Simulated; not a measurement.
## Run report: Mg3Sb2, molecular dynamics (part 1 of 2)

Mg3Sb2 (P-3m1, 5 atoms in the cell), computed with DFT with PBE, PAW plane waves, no spin polarisation.

The structure derives from an entry of the Crystallography Open Database.

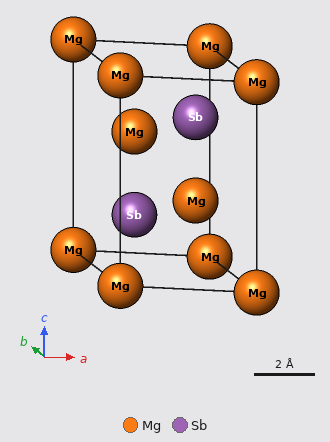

*The starting structure (spheres-only view of the cell of the calculation, seen slightly off an axis).*

Key numbers:

```json
{"quantity": "outcome", "value": "finished"}
{"quantity": "mean temperature over the second half", "value": "988 K"}
{"quantity": "trajectory", "value": "40 steps, 40 fs"}
{"quantity": "ensemble", "value": "nve"}
{"quantity": "temperature in the input", "value": "2000.0 K"}
{"quantity": "time step", "value": "1.0 fs"}
{"quantity": "space group of the start (tolerance 0.01 Å)", "value": "P-3m1 (164)"}
{"quantity": "electrons treated", "value": "60"}
{"quantity": "potential energy (free energy of the electrons) (last step)", "value": "−18741.4661 eV"}
{"quantity": "Fermi energy (last step)", "value": "6.935 eV"}
{"quantity": "largest force (length of the vector) (last step)", "value": "1.338 eV/Å"}
{"quantity": "hardware", "value": "2 threads of Arm Neoverse V1, 24 GiB of memory available, shared host"}
{"quantity": "wall time", "value": "100 s (CPU time 3.3 min)"}
{"quantity": "peak memory", "value": "0.43 GiB"}
```

Notes:

So short a trajectory is not equilibrated.

Input:
```yaml
crystal:
  lattice:
    - [4.65137653, 3.1e-07, 0.0]
    - [-2.325688, 4.02821039, 0.0]
    - [0.0, 0.0, 7.353681]
  atoms:
    - { symbol: Mg, position: [0.3333, 0.6667, 0.63] }
    - { symbol: Mg, position: [0.6667, 0.3333, 0.37] }
    - { symbol: Sb, position: [0.3333, 0.6667, 0.235] }
    - { symbol: Sb, position: [0.6667, 0.3333, 0.765] }
    - { symbol: Mg, position: [0.0, 0.0, 0.0] }
kpoints:
  mp_grid: { grid: [4, 4, 2] }
magnetization:
  spin_polarized: false
scf:
  occupations: { method: fermi_dirac, width: 0.1 }
hamiltonian:
  pseudopotentials: { kind: paw }
  xc: pbe
basis:
  ecutwfc: 420
md:
  timestep: 1.0
  n_steps: 40
  ensemble: nve
  temperature: 2000.0
  initial_velocities: maxwell_boltzmann
  seed: 164646
```

Launched with:
```bash
dft run input.yaml --threads 2 --pin off --max-ram 2560MiB --backend cpu --events-out ev --progress --plain --runs-dir out
```

Output:
```
Warning: md: disabling space-group detection — thermal motion breaks the input geometry's symmetry, so no spatial operation reduces the k-mesh or symmetrises the density; time reversal is kept, so that k and −k are solved as one point where they differ and the mesh holds both, and exact exchange and, on two spinor components, a DFT+U term hold to it where the run has them: on two components no moment then forms, and a state that bears one, which a typed moment (crystal.atoms[].spin; refused beside efield: under a hybrid functional) reaches, can lie lower, under hf by electronvolts; crystal.symmetry.detect: false (a key that needs symmetry detection or time reversal refuses this as the deck is read) with time_reversal: false beside it drops time reversal too
Engine: dft, aarch64-unknown-linux-gnu
Pseudopotentials: kind: paw
Pseudopotential: Mg, paw, valence charge 10, recommended cutoff 420 eV (normal), Mg.paw
Pseudopotential: Sb, paw, valence charge 15, recommended cutoff 420 eV (normal), Sb.paw
Functional definition: PBE
  parameter kappa = 0.804
  parameter beta = 0.06672455060314922
  exchange = pbe_x(kappa = kappa, mu = beta*pi^2/3)
  correlation = pbe_c(beta = beta)
Crystal: 5 atoms, lattice volume = 137.784 Å³
Basis set: ecut = 420 eV, 2707 PW (Γ), exchange–correlation on 64×64×100 points (8 copies of the dense FFT grid, shifted against one another)
Bands: 36, of which v1, the nominal top of the filled ones, is band 30 counted from 1 (29 counted from 0)
Symmetry: 1 space group operations
k-points: 20 of 32 (time reversal used)
Non-local potential: Mg, projectors of the file, l = 0: 3, l = 1: 2, l = 2: 1
Non-local potential: Sb, projectors of the file, l = 0: 2, l = 1: 2, l = 2: 2, l = 3: 2
PAW form: soft (Blöchl's): semilocal exchange-correlation on the pseudo side does not see the compensation charge
PAW one-centre angular grid: Mg, 110 points (default); XC on 64 Gauss nodes
PAW one-centre angular grid: Sb, 590 points (default); XC on 64 Gauss nodes
Initial density: superposition of atomic densities (neutral atoms: chi_scale 0, normalization atom), corrected by the library's trained network
Initial wavefunctions: pseudopotential atomic-orbital guess
Functional: x = pbe(κ = 0.804, μ = 0.2195149727645171), c = pbe(β = 0.06672455060314922)
SCF iter   1: F=—  HF=-18742.126134 eV  |F-HF|=—  |Δ(HF+E_count)|=         —  Δρ=1.26e-3  dr2=5.72e-3  ethr=1.77e-3  ⟨swp⟩=8.2  Hψ=3394  notcnv=0
preconditioner: auto → Resta (q_TF=auto, 2.375 Å⁻¹)  ε∞=4.3  [insulator: Δε(μ)=0.400 eV  Ē_g=7.016 eV  σ=0.100 eV  W_gap=0.72  n_scr=34 (ndim 8)  ℏωp=12.7 eV  f_vac=0.026  D(μ)=0.29/eV (n_scr^D=0)  ε∞_Penn≈4.3]
SCF iter   2: F=—  HF=-18742.124733 eV  |F-HF|=—  |Δ(HF+E_count)|=   1.40e-3  Δρ=8.03e-4  dr2=1.95e-3  ethr=9.54e-6  ⟨swp⟩=2.0  Hψ=1134  notcnv=0
SCF iter   3: F=—  HF=-18742.124445 eV  |F-HF|=—  |Δ(HF+E_count)|=   2.88e-4  Δρ=2.48e-4  dr2=2.29e-4  ethr=3.25e-6  ⟨swp⟩=2.0  Hψ=877  notcnv=0
SCF iter   4: F=—  HF=-18742.124408 eV  |F-HF|=—  |Δ(HF+E_count)|=   3.65e-5  Δρ=1.10e-4  dr2=3.15e-5  ethr=3.82e-7  ⟨swp⟩=2.5  Hψ=1082  notcnv=0
SCF iter   5: F=—  HF=-18742.124351 eV  |F-HF|=—  |Δ(HF+E_count)|=   5.77e-5  Δρ=2.72e-5  dr2=2.30e-6  ethr=5.25e-8  ⟨swp⟩=2.0  Hψ=1079  notcnv=0
SCF iter   6: F=—  HF=-18742.124349 eV  |F-HF|=—  |Δ(HF+E_count)|=   1.82e-6  Δρ=8.31e-6  dr2=2.99e-7  ethr=3.84e-9  ⟨swp⟩=2.2  Hψ=1156  notcnv=0
SCF iter   7: F=—  HF=-18742.124349 eV  |F-HF|=—  |Δ(HF+E_count)|=   2.37e-8  Δρ=3.57e-6  dr2=3.37e-8  ethr=4.99e-10  ⟨swp⟩=2.0  Hψ=1077  notcnv=0
SCF iter   8: F=-18742.124349 eV  HF=-18742.124349 eV  |F-HF|=5.35e-10  |Δ(HF+E_count)|=   2.78e-9  Δρ=6.76e-7  dr2=1.31e-9  ethr=8.33e-12  ⟨swp⟩=5.2  Hψ=2574  notcnv=0
SCF 1 converged in 8 iterations: F = -18742.124349 eV  dr2 = 1.31e-9
  greatest PAW one-centre occupation: 1.000 electrons in one spin orbital (limit 2), on the Mg atom at site 1 (counted from 0), in its partial waves of l = 0
md step     0: t =     0.00 fs  T =  2000.0 K  F+E_penalty+E_count = -18742.12434886 eV  E_kin = 1.034080 eV  conserved = -18741.09026887 eV  (8 SCF iters)
Initial density: handed on by an earlier stage of this run
Initial wavefunctions: those handed on with the density
iter 1 solved again at ethr=7.76e-7 eV; its pass at ethr=3.10e-3 eV (dr2=4.65e-4 eV) is discarded
SCF iter   1: F=—  HF=-18742.122508 eV  |F-HF|=—  |Δ(HF+E_count)|=         —  Δρ=7.24e-4  dr2=5.03e-4  ethr=7.76e-7  ⟨swp⟩=2.0  Hψ=3984  notcnv=0
preconditioner: auto → Resta (q_TF=auto, 2.375 Å⁻¹)  ε∞=4.2  [insulator: Δε(μ)=0.430 eV  Ē_g=7.029 eV  σ=0.100 eV  W_gap=0.75  n_scr=34 (ndim 8)  ℏωp=12.7 eV  f_vac=0.026  D(μ)=0.26/eV (n_scr^D=0)  ε∞_Penn≈4.2]
SCF iter   2: F=—  HF=-18742.122430 eV  |F-HF|=—  |Δ(HF+E_count)|=   7.80e-5  Δρ=3.93e-4  dr2=1.49e-4  ethr=7.76e-7  ⟨swp⟩=1.4  Hψ=827  notcnv=0
SCF iter   3: F=—  HF=-18742.122431 eV  |F-HF|=—  |Δ(HF+E_count)|=   3.78e-7  Δρ=4.28e-5  dr2=3.31e-6  ethr=2.49e-7  ⟨swp⟩=2.0  Hψ=1261  notcnv=0
SCF iter   4: F=—  HF=-18742.122377 eV  |F-HF|=—  |Δ(HF+E_count)|=   5.40e-5  Δρ=1.30e-5  dr2=4.70e-7  ethr=5.51e-9  ⟨swp⟩=2.0  Hψ=880  notcnv=0
SCF iter   5: F=—  HF=-18742.122377 eV  |F-HF|=—  |Δ(HF+E_count)|=   1.06e-7  Δρ=4.25e-6  dr2=4.14e-8  ethr=7.83e-10  ⟨swp⟩=2.0  Hψ=1065  notcnv=0
SCF iter   6: F=-18742.122377 eV  HF=-18742.122377 eV  |F-HF|=1.46e-11  |Δ(HF+E_count)|=   5.98e-9  Δρ=1.33e-6  dr2=3.59e-9  ethr=8.33e-12  ⟨swp⟩=5.0  Hψ=2907  notcnv=0
SCF 2 converged in 6 iterations: F = -18742.122377 eV  dr2 = 3.59e-9
md step     1: t =     1.00 fs  T =  1996.2 K  F+E_penalty+E_count = -18742.12237686 eV  E_kin = 1.032110 eV  conserved = -18741.09026647 eV  (6 SCF iters)
[... from here on the SCF iterations and repeated set-up lines of each step are left out, up to the last step ...]
SCF 3 converged in 6 iterations: F = -18742.118339 eV  dr2 = 3.56e-9
md step     2: t =     2.00 fs  T =  1988.4 K  F+E_penalty+E_count = -18742.11833937 eV  E_kin = 1.028076 eV  conserved = -18741.09026320 eV  (6 SCF iters)
SCF 4 converged in 6 iterations: F = -18742.112282 eV  dr2 = 3.21e-9
md step     3: t =     3.00 fs  T =  1976.7 K  F+E_penalty+E_count = -18742.11228219 eV  E_kin = 1.022023 eV  conserved = -18741.09025899 eV  (6 SCF iters)
SCF 5 converged in 6 iterations: F = -18742.104265 eV  dr2 = 2.92e-9
md step     4: t =     4.00 fs  T =  1961.2 K  F+E_penalty+E_count = -18742.10426517 eV  E_kin = 1.014011 eV  conserved = -18741.09025391 eV  (6 SCF iters)
SCF 6 converged in 2 iterations: F = -18742.094361 eV  dr2 = 3.39e-9
md step     5: t =     5.00 fs  T =  1942.0 K  F+E_penalty+E_count = -18742.09436137 eV  E_kin = 1.004113 eV  conserved = -18741.09024793 eV  (2 SCF iters)
SCF 7 converged in 3 iterations: F = -18742.082656 eV  dr2 = 3.69e-10
md step     6: t =     6.00 fs  T =  1919.4 K  F+E_penalty+E_count = -18742.08265617 eV  E_kin = 0.992415 eV  conserved = -18741.09024125 eV  (3 SCF iters)
SCF 8 converged in 2 iterations: F = -18742.069246 eV  dr2 = 9.37e-10
md step     7: t =     7.00 fs  T =  1893.5 K  F+E_penalty+E_count = -18742.06924626 eV  E_kin = 0.979012 eV  conserved = -18741.09023406 eV  (2 SCF iters)
SCF 9 converged in 2 iterations: F = -18742.054239 eV  dr2 = 2.99e-9
md step     8: t =     8.00 fs  T =  1864.5 K  F+E_penalty+E_count = -18742.05423856 eV  E_kin = 0.964012 eV  conserved = -18741.09022638 eV  (2 SCF iters)
SCF 10 converged in 2 iterations: F = -18742.037749 eV  dr2 = 4.38e-9
md step     9: t =     9.00 fs  T =  1832.6 K  F+E_penalty+E_count = -18742.03774890 eV  E_kin = 0.947531 eV  conserved = -18741.09021825 eV  (2 SCF iters)
SCF 11 converged in 6 iterations: F = -18742.019901 eV  dr2 = 2.10e-9
md step    10: t =    10.00 fs  T =  1798.1 K  F+E_penalty+E_count = -18742.01990080 eV  E_kin = 0.929691 eV  conserved = -18741.09020968 eV  (6 SCF iters)
SCF 12 converged in 3 iterations: F = -18742.000824 eV  dr2 = 1.07e-9
md step    11: t =    11.00 fs  T =  1761.2 K  F+E_penalty+E_count = -18742.00082401 eV  E_kin = 0.910623 eV  conserved = -18741.09020068 eV  (3 SCF iters)
SCF 13 converged in 3 iterations: F = -18741.980653 eV  dr2 = 1.77e-10
md step    12: t =    12.00 fs  T =  1722.2 K  F+E_penalty+E_count = -18741.98065312 eV  E_kin = 0.890462 eV  conserved = -18741.09019143 eV  (3 SCF iters)
SCF 14 converged in 2 iterations: F = -18741.959526 eV  dr2 = 2.38e-9
md step    13: t =    13.00 fs  T =  1681.4 K  F+E_penalty+E_count = -18741.95952616 eV  E_kin = 0.869344 eV  conserved = -18741.09018215 eV  (2 SCF iters)
SCF 15 converged in 3 iterations: F = -18741.937583 eV  dr2 = 5.57e-10
md step    14: t =    14.00 fs  T =  1639.0 K  F+E_penalty+E_count = -18741.93758327 eV  E_kin = 0.847410 eV  conserved = -18741.09017289 eV  (3 SCF iters)
SCF 16 converged in 2 iterations: F = -18741.914965 eV  dr2 = 1.77e-9
md step    15: t =    15.00 fs  T =  1595.2 K  F+E_penalty+E_count = -18741.91496539 eV  E_kin = 0.824802 eV  conserved = -18741.09016367 eV  (2 SCF iters)
SCF 17 converged in 3 iterations: F = -18741.891813 eV  dr2 = 2.40e-10
md step    16: t =    16.00 fs  T =  1550.5 K  F+E_penalty+E_count = -18741.89181317 eV  E_kin = 0.801659 eV  conserved = -18741.09015455 eV  (3 SCF iters)
SCF 18 converged in 2 iterations: F = -18741.868266 eV  dr2 = 7.22e-10
md step    17: t =    17.00 fs  T =  1505.0 K  F+E_penalty+E_count = -18741.86826585 eV  E_kin = 0.778120 eV  conserved = -18741.09014557 eV  (2 SCF iters)
SCF 19 converged in 2 iterations: F = -18741.844460 eV  dr2 = 4.57e-9
md step    18: t =    18.00 fs  T =  1458.9 K  F+E_penalty+E_count = -18741.84446039 eV  E_kin = 0.754324 eV  conserved = -18741.09013673 eV  (2 SCF iters)
SCF 20 converged in 3 iterations: F = -18741.820531 eV  dr2 = 1.72e-9
md step    19: t =    19.00 fs  T =  1412.7 K  F+E_penalty+E_count = -18741.82053054 eV  E_kin = 0.730402 eV  conserved = -18741.09012818 eV  (3 SCF iters)
SCF 21 converged in 6 iterations: F = -18741.796606 eV  dr2 = 2.54e-9
md step    20: t =    20.00 fs  T =  1366.4 K  F+E_penalty+E_count = -18741.79660619 eV  E_kin = 0.706486 eV  conserved = -18741.09012024 eV  (6 SCF iters)
SCF 22 converged in 2 iterations: F = -18741.772813 eV  dr2 = 3.12e-9
md step    21: t =    21.00 fs  T =  1320.4 K  F+E_penalty+E_count = -18741.77281271 eV  E_kin = 0.682700 eV  conserved = -18741.09011273 eV  (2 SCF iters)
SCF 23 converged in 3 iterations: F = -18741.749270 eV  dr2 = 6.35e-10
md step    22: t =    22.00 fs  T =  1274.9 K  F+E_penalty+E_count = -18741.74927035 eV  E_kin = 0.659165 eV  conserved = -18741.09010539 eV  (3 SCF iters)
SCF 24 converged in 3 iterations: F = -18741.726094 eV  dr2 = 4.13e-10
md step    23: t =    23.00 fs  T =  1230.1 K  F+E_penalty+E_count = -18741.72609379 eV  E_kin = 0.635995 eV  conserved = -18741.09009841 eV  (3 SCF iters)
SCF 25 converged in 2 iterations: F = -18741.703392 eV  dr2 = 1.87e-9
md step    24: t =    24.00 fs  T =  1186.2 K  F+E_penalty+E_count = -18741.70339173 eV  E_kin = 0.613300 eV  conserved = -18741.09009188 eV  (2 SCF iters)
SCF 26 converged in 3 iterations: F = -18741.681267 eV  dr2 = 3.89e-11
md step    25: t =    25.00 fs  T =  1143.4 K  F+E_penalty+E_count = -18741.68126651 eV  E_kin = 0.591181 eV  conserved = -18741.09008580 eV  (3 SCF iters)
SCF 27 converged in 2 iterations: F = -18741.659814 eV  dr2 = 2.21e-9
md step    26: t =    26.00 fs  T =  1101.9 K  F+E_penalty+E_count = -18741.65981384 eV  E_kin = 0.569734 eV  conserved = -18741.09008013 eV  (2 SCF iters)
SCF 28 converged in 3 iterations: F = -18741.639123 eV  dr2 = 9.62e-11
md step    27: t =    27.00 fs  T =  1061.9 K  F+E_penalty+E_count = -18741.63912250 eV  E_kin = 0.549048 eV  conserved = -18741.09007495 eV  (3 SCF iters)
SCF 29 converged in 2 iterations: F = -18741.619274 eV  dr2 = 1.78e-9
md step    28: t =    28.00 fs  T =  1023.5 K  F+E_penalty+E_count = -18741.61927414 eV  E_kin = 0.529204 eV  conserved = -18741.09007029 eV  (2 SCF iters)
SCF 30 converged in 3 iterations: F = -18741.600343 eV  dr2 = 1.53e-10
md step    29: t =    29.00 fs  T =   986.9 K  F+E_penalty+E_count = -18741.60034306 eV  E_kin = 0.510277 eV  conserved = -18741.09006610 eV  (3 SCF iters)
SCF 31 converged in 6 iterations: F = -18741.582396 eV  dr2 = 1.51e-9
md step    30: t =    30.00 fs  T =   952.2 K  F+E_penalty+E_count = -18741.58239605 eV  E_kin = 0.492334 eV  conserved = -18741.09006247 eV  (6 SCF iters)
SCF 32 converged in 3 iterations: F = -18741.565492 eV  dr2 = 4.79e-10
md step    31: t =    31.00 fs  T =   919.5 K  F+E_penalty+E_count = -18741.56549221 eV  E_kin = 0.475433 eV  conserved = -18741.09005934 eV  (3 SCF iters)
SCF 33 converged in 3 iterations: F = -18741.549683 eV  dr2 = 1.67e-10
md step    32: t =    32.00 fs  T =   889.0 K  F+E_penalty+E_count = -18741.54968281 eV  E_kin = 0.459626 eV  conserved = -18741.09005667 eV  (3 SCF iters)
SCF 34 converged in 2 iterations: F = -18741.535011 eV  dr2 = 2.74e-9
md step    33: t =    33.00 fs  T =   860.6 K  F+E_penalty+E_count = -18741.53501119 eV  E_kin = 0.444957 eV  conserved = -18741.09005452 eV  (2 SCF iters)
SCF 35 converged in 3 iterations: F = -18741.521513 eV  dr2 = 1.14e-9
md step    34: t =    34.00 fs  T =   834.5 K  F+E_penalty+E_count = -18741.52151258 eV  E_kin = 0.431460 eV  conserved = -18741.09005288 eV  (3 SCF iters)
SCF 36 converged in 2 iterations: F = -18741.509214 eV  dr2 = 1.22e-9
md step    35: t =    35.00 fs  T =   810.7 K  F+E_penalty+E_count = -18741.50921406 eV  E_kin = 0.419162 eV  conserved = -18741.09005173 eV  (2 SCF iters)
SCF 37 converged in 3 iterations: F = -18741.498134 eV  dr2 = 4.71e-11
```
